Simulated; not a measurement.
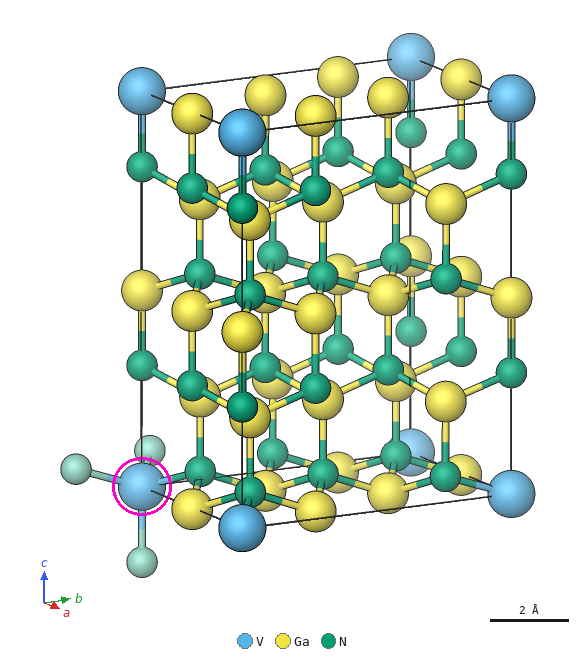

Crystal structure, ball-and-stick style, seen slightly off an axis. Atoms at the boundary of the cell (the run's own, in a reduced setting) (the box) are drawn once for each face, edge or corner they touch. The neighbours of the ringed atom that lie outside the box are added in fainter colours.

The composition is VGa23N24.

Which atoms are bonded to Ga?

Answer. Each Ga has four N in a tetrahedral arrangement at about 1.9 Å.

Name the atom inside the ring and give its neighbours.

Answer. It is the only vanadium atom in the cell, bonded to four N in a tetrahedral arrangement at about 1.9 Å.

Describe the connectivity.

Answer. The bonds build a three-dimensional framework.

The starting point was a structure as deposited in the Crystallography Open Database, repeated into a supercell with a point defect put in. The atoms were relaxed in a fixed cell with DFT, PBE, plane-wave PAW, scalar-relativistic.

At this level of theory the run's own cell isn't at rest (compressed, at 8 GPa), so its distances can differ from those at equilibrium, the more so the softer the solid.

Cost: the run behind this (48 atoms in its input) took 17 min (wall time) on 4 threads of Arm Neoverse V1, with a peak memory of 5.5 GiB. Command: `dft run input.yaml --threads 4 --pin off --max-ram 10240MiB --backend cpu --events-out ev --progress --plain --runs-dir out`. The host was shared, and the program was a development build.
